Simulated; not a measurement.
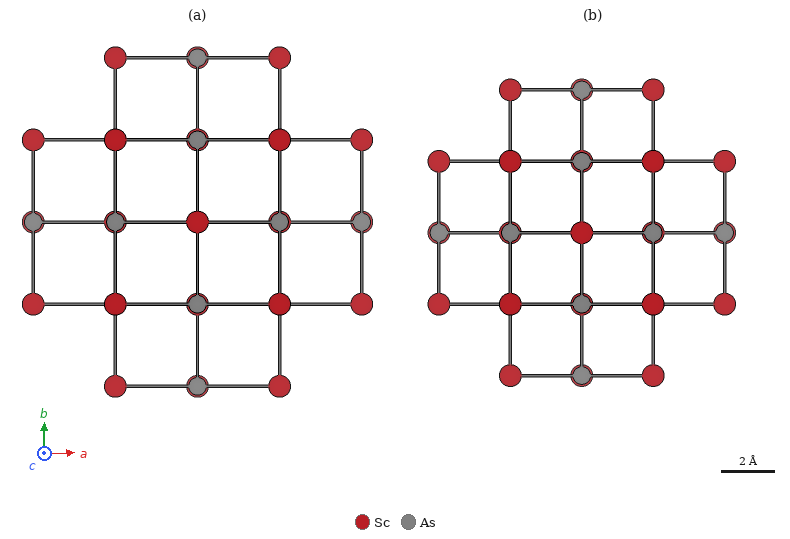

The structure of crystalline ScAs (a generated structure, set up in Fm-3m) (coarse preliminary run) before (left) and after (right) a relaxation, at one scale.

Style: ball-and-stick. Shown: the conventional cell (4 times the calculation's cell), along the c axis. Lengths and directions refer to the drawn axes.

Case: Sb → Sc on all its sites, cell and atoms relaxed.

All numbers below come from an electronic-structure code, DFT PBEsol, scalar-relativistic, plane waves, PAW. (plane-wave cutoff 420 eV; k-point mesh 6 × 6 × 6; occupations gaussian; smearing width 0.1 eV; no spin polarisation; cell and atoms relaxed; force threshold 0.05 eV/Å; at most 60 steps)

**What changed between the two?**

No atom moves by more than 0.005 Å relative to the cell. Cell: a = b = c 6.223 → 5.411 Å (−13.0 %). Volume −34.2 %. Near-neighbour distances that change, for instance: As–Sc 3.111 → 2.706 Å. The space group stays Fm-3m (No. 225). The energy falls by 758 meV per atom in 5 accepted moves (6 points after the start). All forces vanish by symmetry, so only the cell relaxes. The pressure goes from −16.54 to −0.03 GPa. The SCF was repeated once at an unchanged geometry on a basis and grid sized afresh for the cell, which shifted the energy by 0.5 meV per atom at most. Cost: 14 s on 1 thread of Arm Neoverse V1, with other jobs on the host, peak memory 0.35 GiB.
